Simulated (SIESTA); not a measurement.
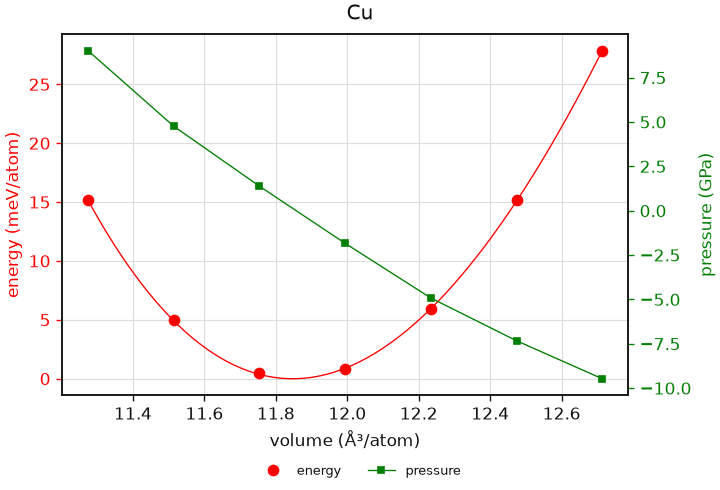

Figure. Energy and pressure against volume for Cu, space group Cmcm (No. 63).

A third-order Birch–Murnaghan fit gives V0 = 11.85 Å³/atom, B0 = 160 GPa and B′ = 4.5. The energy is 15.16 meV/atom at volume 11.27 Å³/atom and 27.79 meV/atom at 12.71 Å³/atom; the lowest computed point is at volume 11.75 Å³/atom (0.44 meV/atom), in a single well. The pressure falls from 9.02 GPa at volume 11.27 Å³/atom to −9.47 GPa at 12.71 Å³/atom, and changes sign near 11.86 Å³/atom.

Method: DFT in numerical atomic orbitals with pseudopotentials, no spin polarisation; energies at scaled volumes of the given cell, shape and fractions fixed, counted from the fit's minimum, third-order Birch-Murnaghan fit (SIESTA 5.4.2). Level: PBEsol.

k mesh 11×11×11; occupations Fermi–Dirac; smearing width 0.05 eV; potentials PseudoDojo 0.4 standard, converted to PSML, two zetas on semicore shells; program settings basis DZP, mesh cutoff 800 Ry.

Cell as given: a = 4.159 Å, b = 4.159 Å, c = 2.475 Å, α = 90.00°, β = 90.00°, γ = 145.93°; 2 atoms.

Note: mulliken charges mean little with such far-reaching orbitals; short basis over semicore shells; the atomic fractions, and in a volume scan the shape, are frozen while scaling, which makes layered, chain and framework solids too stiff.

Timing: the PBEsol equation of state behind this (2 atoms in its input) took 11 min of wall time on one thread of Arm Neoverse V2. The host was shared with other jobs, which can slow a run.
